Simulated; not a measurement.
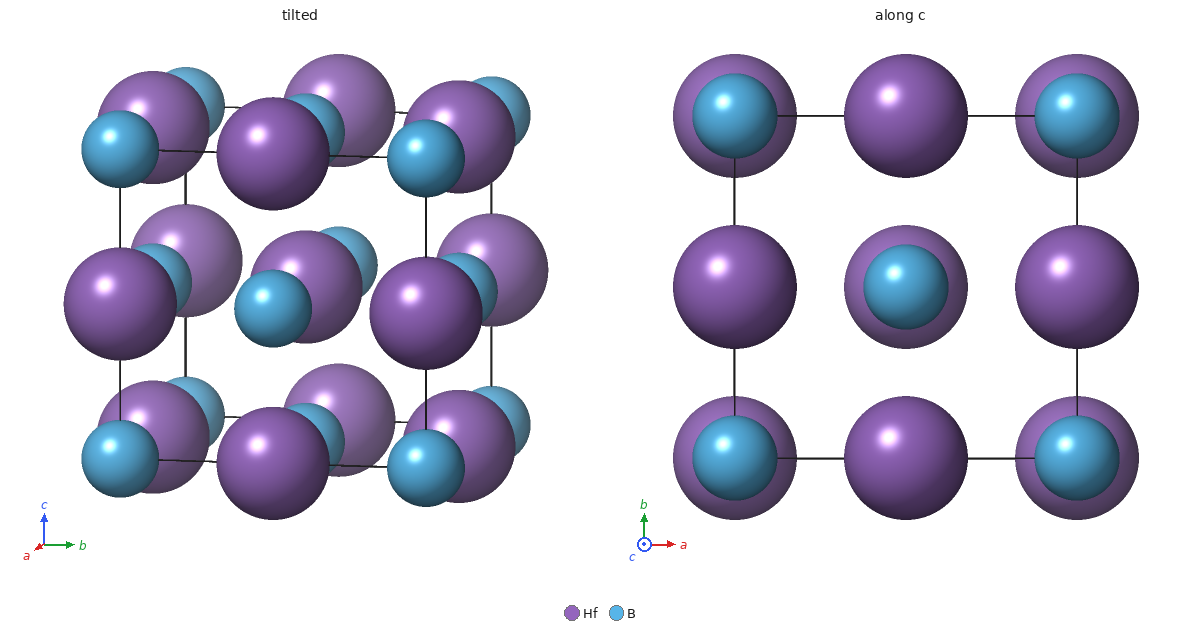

The figure gives a spheres-only picture of the atoms, viewed slightly off an axis and along the c axis. Thin lines show the conventional unit cell, with boundary atoms drawn in all their periodic places. Cell: a = 4.83 Å, b = 4.83 Å, c = 4.83 Å, α = 90.00°, β = 90.00°, γ = 90.00°.

Its origin is a structure as deposited in the Crystallography Open Database. Earlier steps of the study, as a rule a relaxation of our own, may have changed the cell and positions, so they can lie some per cent off the listed ones. It was run through an electronic-structure code as a DFT input.

> Summary of the structure:

It has the composition HfB. The symmetry is that of Fm-3m (No. 225), on a face-centred cubic lattice. Type of structure: rock salt (NaCl type). In the cell are 4 Hf, 4 B, which makes 4 formula units. Hf is linked to six B in an octahedral arrangement at about 2.4 Å. The B atoms are each bonded to six Hf in an octahedral arrangement at about 2.4 Å. Some metal-metal contacts may not be counted.

The calculation used DFT PBE, scalar-relativistic, plane waves, PAW, with an energy cutoff of 420 eV, k-points about 0.14 Å⁻¹ apart, Gaussian smearing of 0.1 eV, no spin polarisation.

> Metal, semiconductor or insulator?

No gap: in this calculation bands cross the Fermi level.

> State the Bader charges by element.

Hf +1.61 e; B -1.61 e.

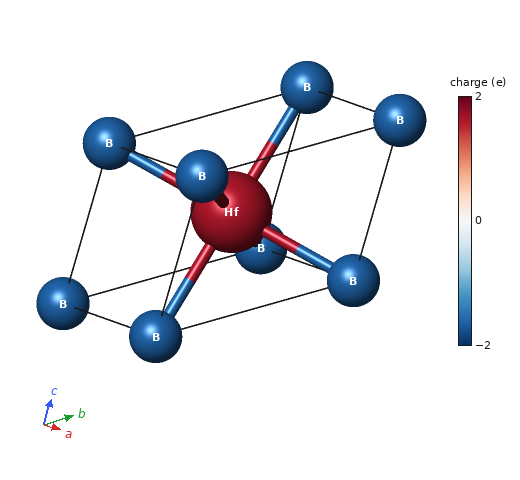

The atoms coloured by those charges. The run's cell of 2 atoms is drawn, so axes and origin can differ from the first picture.

> Is the geometry at rest?

Yes. All forces vanish to within 0.01 eV/Å. The pressure is 0.0 GPa, close to zero.

The PBE single point behind this (2 atoms in its input) needed 20 s of wall time on one thread of virtual AMD Turin (Zen 5), with a peak memory of 0.46 GiB. Launch command: `dft run input.yaml --threads 1 --pin off --max-ram 2560MiB --backend cpu --events-out ev --progress --plain --runs-dir out`. The host was shared with other jobs. The program was a development build.
